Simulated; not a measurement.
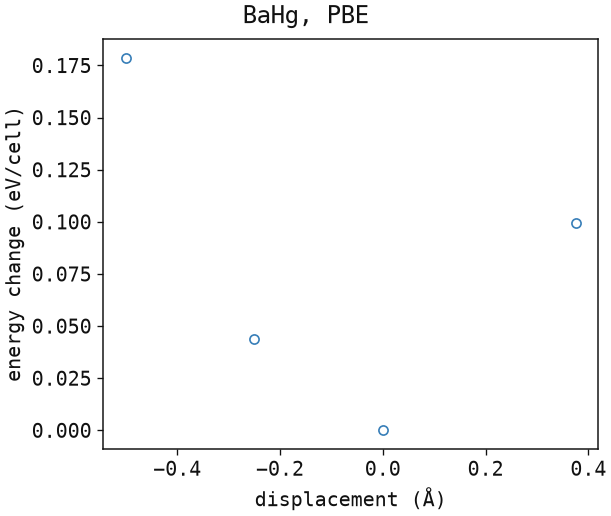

Plotted: energy change against displacement for BaHg, space group Pm-3m (No. 221).

Structure:
```xyz
2
Lattice="4.1788 0.0000 0.0000 0.0000 4.1788 0.0000 0.0000 0.0000 4.1788" Properties=species:S:1:pos:R:3 pbc="T T T"
Ba    0.0000    0.0000    0.0000
Hg    2.0894    2.0894    2.0894
```

Method: all atoms of one element of a crystal moved along a line, all else fixed, by plane-wave density functional theory with PAW datasets, free energies less that of the undisturbed cell, pressure positive in compression; scalar-relativistic. Level: PBE, no spin polarisation.

```
       setting                              value
   wave cutoff                             420 eV
        k mesh                           12×12×12
   occupations                           Gaussian
smearing width                            0.15 eV
       k shift             (0, 0, 0) (mesh steps)
         start                           as given
 moved element                                 Ba
     direction  (1, 0, 0) (Cartesian unit vector)
```

From this curve and the settings, what does the calculation give for the force along the direction (sum over moved atoms) and pressure at the same points?

The force along the direction (sum over moved atoms) falls from 0.73 eV/Å at displacement −0.500 Å to −0.54 eV/Å at 0.375 Å, and changes sign near 0.00 Å. The pressure goes from 1.873 GPa at displacement −0.500 Å to 1.251 GPa at 0.375 Å, not monotonically, with a low of 0.422 GPa at 0.000 Å.

```json
{"displacement (Å)": "-0.500", "force along the direction (sum over moved atoms) (eV/Å)": "0.73", "pressure (GPa)": "1.873"}
{"displacement (Å)": "-0.250", "force along the direction (sum over moved atoms) (eV/Å)": "0.35", "pressure (GPa)": "0.795"}
{"displacement (Å)": "0.000", "force along the direction (sum over moved atoms) (eV/Å)": "0.00", "pressure (GPa)": "0.422"}
{"displacement (Å)": "0.375", "force along the direction (sum over moved atoms) (eV/Å)": "-0.54", "pressure (GPa)": "1.251"}
```

Note: reference crystal is not relaxed.

Time and hardware: 4 of the runs behind this (PBE single point; inputs of 2 atoms) took 7.2 to 32 s of wall time each, on one thread (processor not recorded). Launch command: `dft run input.yaml --threads 1 --pin off --max-ram 1228MiB --backend cpu --events-out ev --progress --plain --runs-dir out`. The program was a development build.
